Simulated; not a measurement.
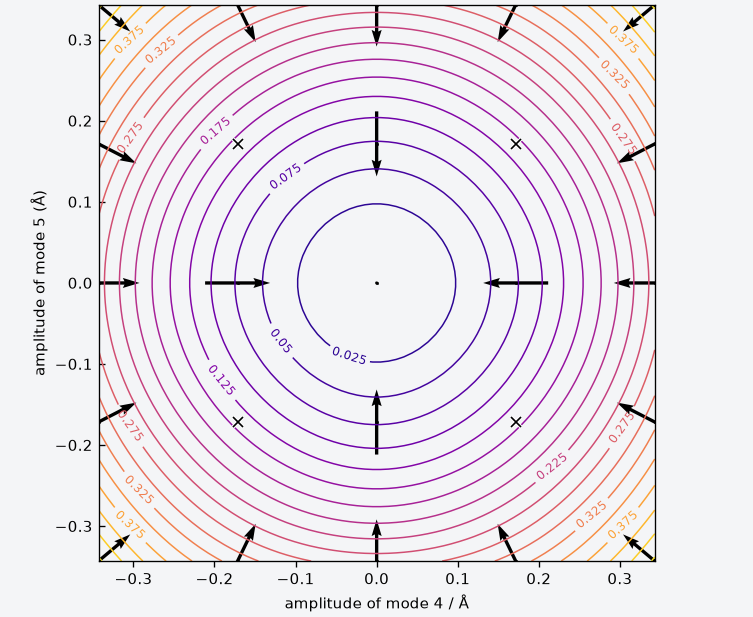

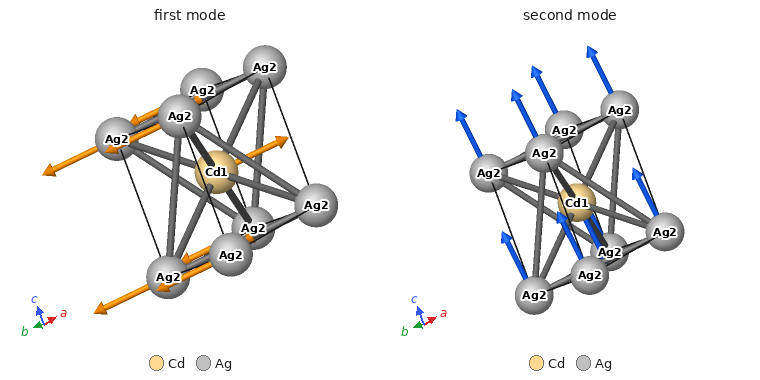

Energy landscape of CdAg (R-3m, No. 166; 2 atoms in the cell). The energy is mapped over two normal modes frozen in (zone-centre modes of the 2-atom cell of this scan). First axis: amplitude of mode 4 (81 cm⁻¹), largest displacement. Second axis: amplitude of mode 5 (81 cm⁻¹), largest displacement. Nothing is relaxed (the cell and all other modes fixed). The scan uses a 5 × 5 grid; 8 points were computed and 13 follow by symmetry. At 4 points there is no value. Points are written as (first, second). All energies are given in eV per cell relative to the lowest grid point. The calculation used an electronic-structure code, DFT LDA, scalar-relativistic, plane waves, PAW. Settings: cutoff 420 eV, k-mesh 18×18×18, gaussian smearing 0.15 eV, no spin polarisation.

Drawn: contour lines labelled in eV, crosses at grid points without a value, dots at the grid points, arrows along the force (downhill), their lengths compressed. Between grid points the surface is interpolated. The second picture is the structure at the lowest point

**Describe this landscape.**

The lowest grid point is at (0.000 Å, 0.000 Å). It is the only kind of minimum in the scanned range. The highest grid point, (−0.343 Å, −0.343 Å), lies 0.454 eV above the lowest.

The values on the grid:

| second ↓, first → | −0.343 | −0.172 | 0.000 | 0.172 | 0.343 |
| --- | --- | --- | --- | --- | --- |
| 0.343 | 0.454 | 0.313 | 0.263 | 0.313 | 0.454 |
| 0.172 | 0.319 | – | 0.072 | – | 0.319 |
| 0.000 | 0.260 | 0.072 | 0.000 | 0.072 | 0.260 |
| −0.172 | 0.319 | – | 0.072 | – | 0.319 |
| −0.343 | 0.454 | 0.313 | 0.263 | 0.313 | 0.454 |

The input of one point:

```yaml
crystal:
  lattice:
    - [1.4726800775, 0.8502522392, 4.6393776834]
    - [-1.4726800775, 0.8502522392, 4.6393776834]
    - [0.0, -1.7005044783, 4.6393776834]
  atoms:
    - { symbol: Cd, position: [0.5, 0.5, 0.5] }
    - { symbol: Ag, position: [0.0, 0.0, 0.0] }
basis:
  ecutwfc: 420
kpoints:
  mp_grid: { grid: [18, 18, 18] }
hamiltonian:
  xc: lda
  pseudopotentials: { kind: paw }
scf:
  occupations: { method: gaussian, width: 0.15 }
output:
  forces: true
  stress: true
  eigenvalues: true
```

The whole map (8 points run) took 30 min on 1 thread of Arm Neoverse N1 (shared host).
